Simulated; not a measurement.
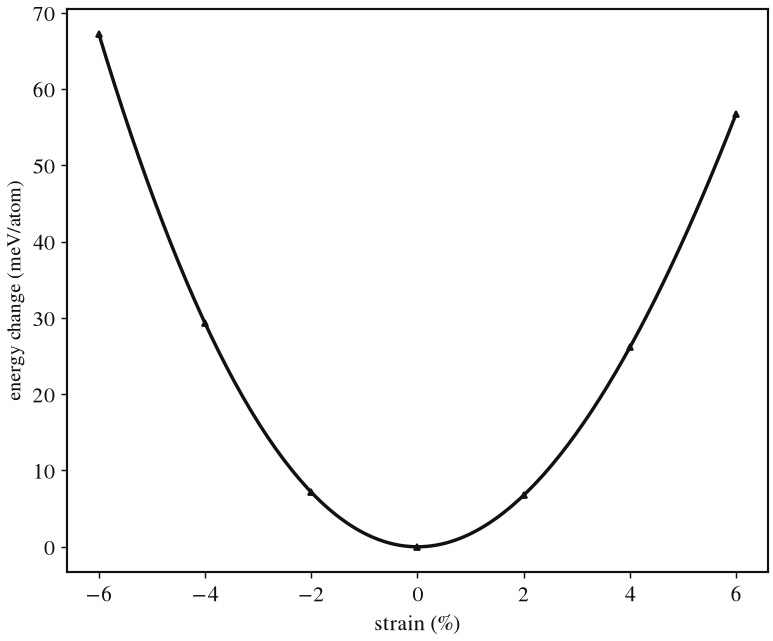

The plot gives the computed energy change against strain for SiC, space group P6_3mc (No. 186).

Starting cell:
```
CELL_PARAMETERS angstrom
3.09194 0.00000 0.00000
-1.54597 2.67770 0.00000
0.00000 0.00000 5.07429
ATOMIC_POSITIONS crystal
Si 0.33333 0.66667 0.49958
Si 0.66667 0.33333 0.99958
C 0.33333 0.66667 0.87542
C 0.66667 0.33333 0.37542
```

Computed with an electronic-structure code: energy, stress and cell of a relaxed crystal along a series of strains, atoms and what the cell freedom names relaxed within the symmetry; stress is positive in compression; plane waves with PAW datasets, Γ-centred k mesh; energies extrapolated to zero smearing. Level: PBE, no spin polarisation.

| setting | value |
| --- | --- |
| wave cutoff | 420 eV |
| k mesh | 12×12×6 |
| occupations | Gaussian |
| smearing width | 0.02 eV |
| strain kind | stretch along c with a and b held |
| cell freedom | cell held, only c stretched |

From this curve and the settings, what does the calculation give for the stress zz, band gap and c/a at the same points?

The stress zz falls from 35.06 GPa at strain −6 % to −27.18 GPa at 6 %, and changes sign near 0 %. The band gap stays open and runs from 1.977 eV at strain −6 % to 2.106 eV at 6 %, with its largest value, 2.344 eV, at −2 %. The c/a rises from 1.5427 at strain −6 % to 1.7396 at 6 %.

```json
{"strain (%)": "-6", "stress zz (GPa)": "35.06", "band gap (eV)": "1.977", "c/a": "1.5427"}
{"strain (%)": "-4", "stress zz (GPa)": "22.84", "band gap (eV)": "2.270", "c/a": "1.5755"}
{"strain (%)": "-2", "stress zz (GPa)": "11.06", "band gap (eV)": "2.344", "c/a": "1.6083"}
{"strain (%)": "0", "stress zz (GPa)": "0.00", "band gap (eV)": "2.307", "c/a": "1.6411"}
{"strain (%)": "2", "stress zz (GPa)": "-10.14", "band gap (eV)": "2.209", "c/a": "1.6740"}
{"strain (%)": "4", "stress zz (GPa)": "-19.25", "band gap (eV)": "2.139", "c/a": "1.7068"}
{"strain (%)": "6", "stress zz (GPa)": "-27.18", "band gap (eV)": "2.106", "c/a": "1.7396"}
```

Wall time of the runs with 4 atoms in the input: PBE single point, 3 s on one thread of Arm Neoverse V2; PBE relaxation (6 runs), 4.4 to 9.5 s each on one thread of Intel Xeon 6975P-C (Granite Rapids). Launch command: `dft run input.yaml --threads 1 --pin off --max-ram 2560MiB --backend cpu --events-out ev --progress --plain --runs-dir out`. The times give a sense of scale, and aren't a controlled comparison. The hosts were shared, so the times are rough. The program was a development build.
